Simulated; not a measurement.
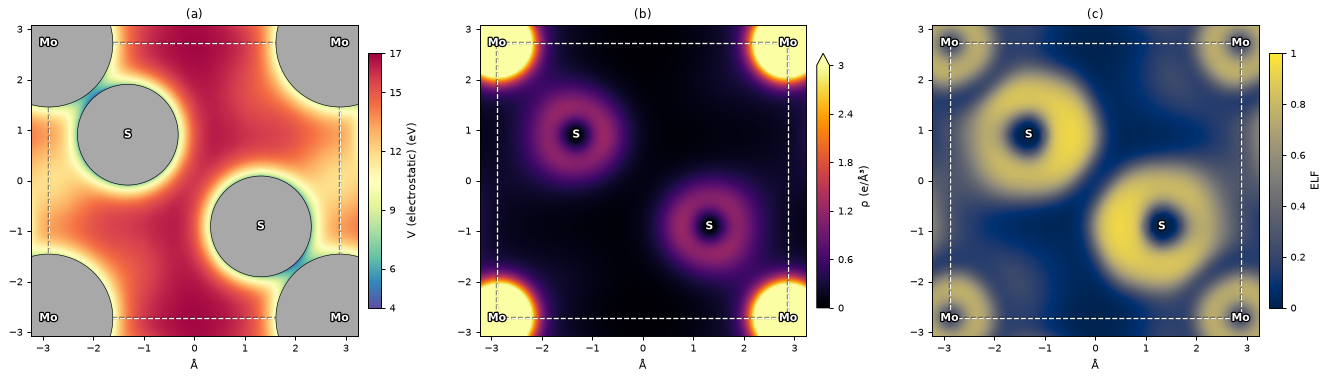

*MoS2. (a) electrostatic potential (local pseudopotential plus Hartree) felt by an electron; (b) valence charge density (pseudo); (c) electron localisation function on the (110) plane of the conventional cell. Grey discs cover the atomic cores in the potential map.*

Space group P-3m1; a cell that goes back to a database of computed crystals (as listed there, or changed since), not necessarily the ambient phase.

Computed with an electronic-structure code, Kohn-Sham DFT of a periodic cell, LDA, built-in PAW.

In a PAW calculation such maps are meaningful between the atoms, not at the nuclei.

Q: Describe what can be read from this map.

A: The plane passes through Mo and S nuclei. Mo–S (2.40 Å): ρ at the midpoint is about 0.58 e/Å³; the ELF peaks at about 0.85 in the valence shell of S, 0.8 Å from its nucleus, and is about 0.40 at the midpoint. Between the atoms the lowest density in this plane is 0.02 e/Å³. The features right at Mo lie inside the PAW spheres, where the map follows smoothed inner orbitals and isn't to be read closely. Outside the cores the potential energy rises away from the atoms and is highest about 2.2 Å from the nearest atoms; its zero is arbitrary.

Q: Does the calculation give a band gap?

A: It has no gap at the Fermi level in this calculation; for some compounds with open d or f shells that is a failure of the functional, or of the magnetic order tried, and not a property.

Time and hardware: the LDA cell relaxation behind this (3 atoms in its input) needed 8.4 s of wall time on 2 threads of Arm Neoverse V2, with a peak memory of 0.35 GiB. Command: `dft run input.yaml --threads 2 --pin off --max-ram 5120MiB --backend cpu --events-out ev --progress --plain --runs-dir out`. The host was shared with other jobs. The program was a development build.
